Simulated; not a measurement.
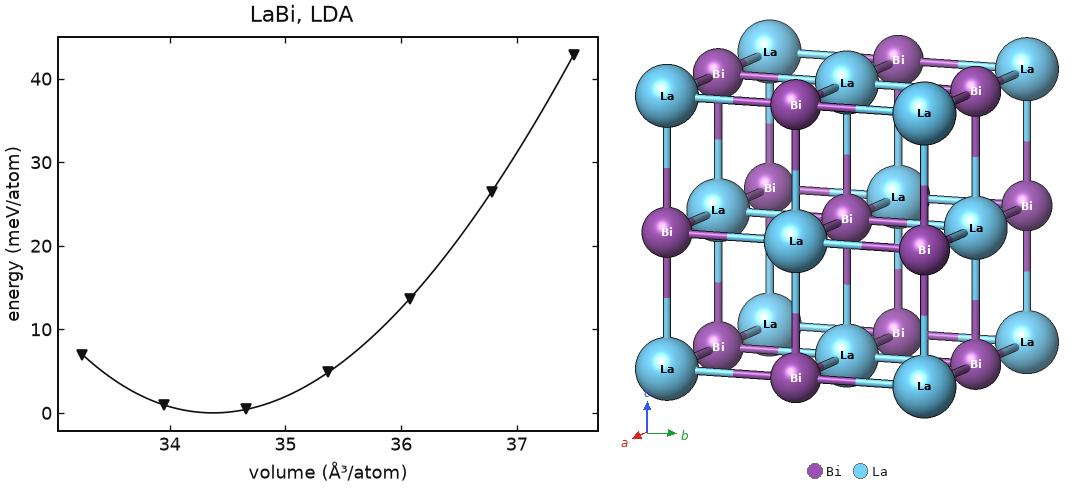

The picture above shows the energy against volume for LaBi, space group Fm-3m (No. 225). The conventional cell is drawn beside the plot.

Structure:
```cif
data_structure
_symmetry_space_group_name_H-M 'P 1'
_symmetry_Int_Tables_number 1
_cell_length_a 4.6422
_cell_length_b 4.6422
_cell_length_c 4.6422
_cell_angle_alpha 60.000
_cell_angle_beta 60.000
_cell_angle_gamma 60.000
_cell_volume 70.74
loop_
_atom_site_label
_atom_site_type_symbol
_atom_site_fract_x
_atom_site_fract_y
_atom_site_fract_z
_atom_site_occupancy
Bi1 Bi 0.50000 0.50000 0.50000 1
La1 La 0.00000 0.00000 0.00000 1
```

How it was computed, with an electronic-structure code: plane-wave DFT, no spin polarisation; energies at scaled volumes of the given cell, shape and fractions fixed, counted from the fit's minimum, third-order Birch-Murnaghan fit. Level: LDA.

```
       setting        value
        k mesh        7×7×7
   occupations  Fermi–Dirac
smearing width      0.05 eV
    potentials   built-in PAW
   wave cutoff       420 eV
density cutoff      1680 eV
```

This calculation gives: equilibrium volume 34.38 Å³/atom and bulk modulus 56.8 GPa.

Now the level changes from LDA to r2SCAN. The second calculation uses wave cutoff 500.0 eV. How do these quantities change?

The equilibrium volume rises from 34.38 to 36.96 Å³/atom (+7.5 %) and the bulk modulus falls from 56.8 to 51.0 GPa (−10 %).

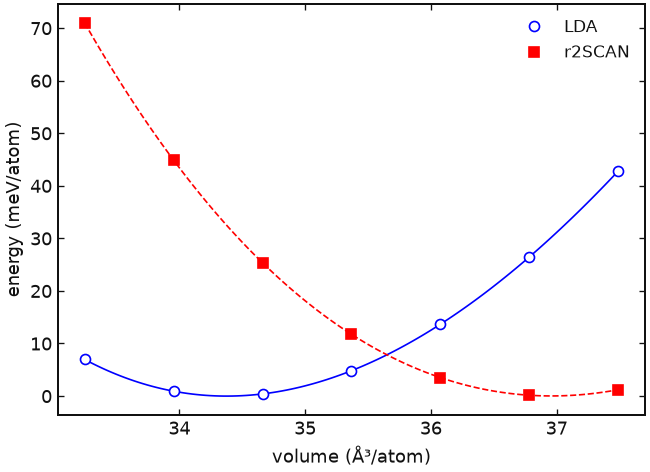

The two results together.

For LDA, limits of the calculation: spin-orbit coupling left out, heavy elements.

For r2SCAN, limits of the calculation: spin-orbit coupling left out, heavy elements; state may lie high.

V0 and the bulk modulus come from third-order Birch–Murnaghan fits.

Wall time of the runs with 2 atoms in the input: LDA single point (7 runs), 0.9 to 1.3 s each; r2SCAN single point (7 runs), 2.7 to 3.2 s each; LDA equation of state, 7.3 s; r2SCAN equation of state, 19 s. They ran on 2 threads of Arm Neoverse V2. This isn't a like-for-like benchmark. The hosts were shared, so the times are rough. The program was a development build.
